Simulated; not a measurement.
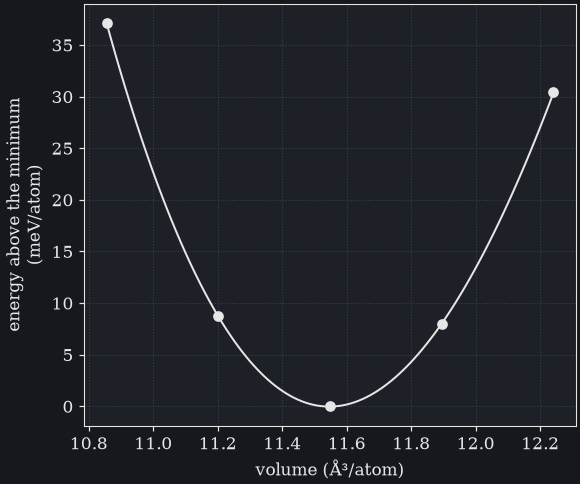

The picture above shows the energy above the minimum against volume.

How it was computed, with an electronic-structure code: third-order Birch-Murnaghan fit to density functional energies at scaled volumes of the given relaxed cell, shape and atoms relaxed at each volume (as far as symmetry leaves them free); energies count from the fitted minimum; plane waves with PAW datasets, Γ-centred k mesh. Level: PBE, no spin polarisation.

For which of these solids was it computed?
A. Cr, Im-3m (No. 229)
B. Os, P6_3/mmc (No. 194)
C. Ag, Fm-3m (No. 225)

Answer. A, Cr: energy above the minimum from 0.0 meV/atom to 37.1 meV/atom, V0 11.55 Å³/atom, B0 258 GPa. The others give: Os, energy above the minimum from 0.0 meV/atom to 71.6 meV/atom, V0 14.28 Å³/atom, B0 397 GPa; Ag, energy above the minimum from 0.0 meV/atom to 21.2 meV/atom, V0 17.83 Å³/atom, B0 92 GPa.

For Cr, limits of the calculation: no spin polarisation, a magnetic state may lie lower.

Cost: 15 of the runs behind this took 1.6 to 20 s of wall time each (median 2.7 s), on one thread of various Arm Neoverse and Intel Xeon processors. The hosts were shared with other jobs. The program was a development build.
